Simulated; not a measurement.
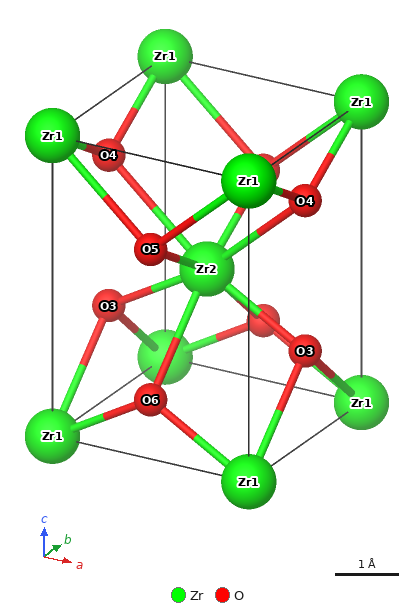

This is solid ZrO2 (set up in P4_2/nmc). Style: ball-and-stick. Shown: the cell of the calculation, from a free direction.

The calculation used DFT r2SCAN, scalar-relativistic, plane waves, PAW. Settings: plane-wave cutoff 500 eV; k-point mesh 6 × 6 × 6; occupations gaussian; smearing width 0.02 eV; no spin polarisation.

Change: Equal strain along all axes, −3.0 %, is applied. The cell is then held and the atoms relaxed.

What does the calculation give for the changed structure?

Cell: a = b 3.601 → 3.493 Å (−3.0 %), c 5.228 → 5.071 Å (−3.0 %). Volume −8.7 %. The largest moves relative to the cell, 0.094 Å, are those of O3, O4, O5 and O6. O4 goes along −c. Zr stays in place. Near-neighbour distances before and after: O–Zr 2.399 → 2.266 Å, O–Zr 2.074 → 2.060 Å. The space group stays P4_2/nmc (No. 137). It costs 62.5 meV per atom. The pressure goes from 0.0 to 22.1 GPa. The principal stresses (compression positive) are 17.3 GPa along c and 24.6 GPa across it. The gap on the k-mesh goes from 4.62 to 4.64 eV.

The changed structure in the same view:

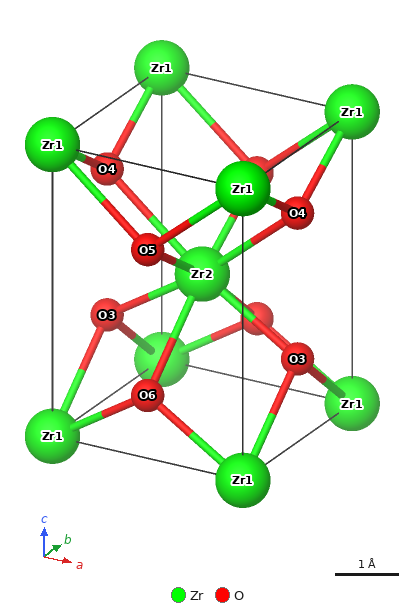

Wall times with 6 atoms in the input, where recorded: r2SCAN single point, 14 s on one thread of AMD EPYC 7R43 (Zen 3); r2SCAN relaxation, 45 s on one thread of Arm Neoverse V2. This isn't a like-for-like benchmark. The hosts were shared with other jobs. The program was a development build.
